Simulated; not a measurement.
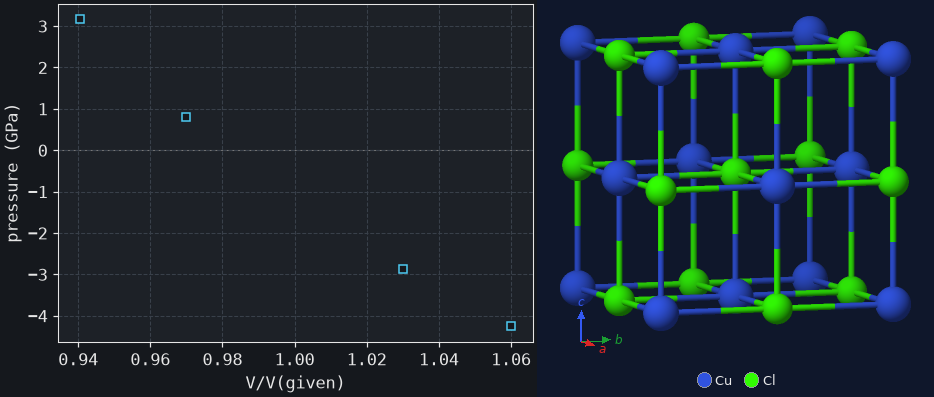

The figure shows the pressure against V/V(given) for CuCl, space group Fm-3m (No. 225). The conventional cell is drawn beside the plot.

Cell as given: a = 3.615 Å, b = 3.615 Å, c = 3.615 Å, α = 60.00°, β = 60.00°, γ = 60.00°; 2 atoms.

Method: periodic Kohn-Sham DFT of a crystal at fixed atoms, scaled to the stated factor times the given cell; pressure positive in compression. Level: r2SCAN.

method all-electron LAPW; relativity scalar; k mesh 9×9×9; occupations Fermi–Dirac; smearing width 0.02 eV; basis error target 0.5 (meV/atom); nucleus Gaussian.

V(given) is 16.70 Å³/atom.

The point at V/V(given) 1.000 is left out of the plot. What does the calculation give there?

```tsv
V/V(given)	pressure (GPa)
1.000	-1.196
```

Time and hardware: 4 timed runs behind this (inputs of 2 atoms) took 5 to 8 s of wall time each, on one thread of Intel Xeon 6975P-C (Granite Rapids). The hosts were shared, so the times are rough. The program was a development build.
